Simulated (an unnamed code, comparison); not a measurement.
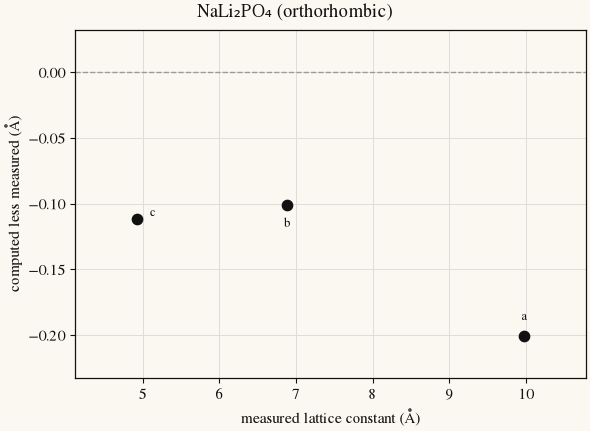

Plotted: comparison of calculated and measured values of the lattice constant for NaLi₂PO₄ (orthorhombic), space group Pnma (No. 62). The deviations are plotted against the measured values.

How it was computed, with the unnamed code: density functional and related methods for the ideal system with static nuclei, beside a published experiment.

method LDA; wave cutoff 420 eV; k mesh 4x4x6.

The measurement: powder XRD reference data; powder.

**How well does the calculation follow the measurement?**

The mean deviation, computed less measured, is −0.138 Å and the mean absolute deviation 0.138 Å; every computed value is too low.

**Which value is missed most?**

The largest miss is that of a: 9.776 computed against 9.976 Å measured.

Note: measured value quoted from an earlier experiment; about the measurement of b: literature value from powder diffraction file 80-2110, not the samples of this work; same lattice constant, normal to the mirror plane; Pmnb a is Pnma b, room-temperature reference against static cell; about the measurement of a: literature value from powder diffraction file 80-2110, not the samples of this work; same lattice constant, the longest axis; Pmnb b is Pnma a, reference pattern against static cell; about the measurement of c: literature value from powder diffraction file 80-2110, not the samples of this work; same lattice constant, the shortest axis, c in both settings; reference pattern against static cell.

Notes kept with the whole set of runs made for this paper; some concern runs or levels that aren't shown here:
- Plain PBE (with or without D3, U or spin-orbit coupling) is not among the levels shown.
- r2SCAN is not among the levels shown.

Cost: 4 of the runs behind this (unnamed code; inputs of 32 atoms) took 16 s to 6.3 min of wall time each, on 8 threads of Intel Xeon at 2.5 GHz (Skylake/Cascade Lake). Of these: LDA single point, 17 s; LDA cell relaxation, 6.3 min. Launch command: `dft run input.yaml --threads 8 --pin off --max-ram 22528MiB --backend cpu --events-out ev --progress --plain --runs-dir out`. The times give a sense of scale, and aren't a controlled comparison. The hosts were shared, and the unnamed code was a development build.
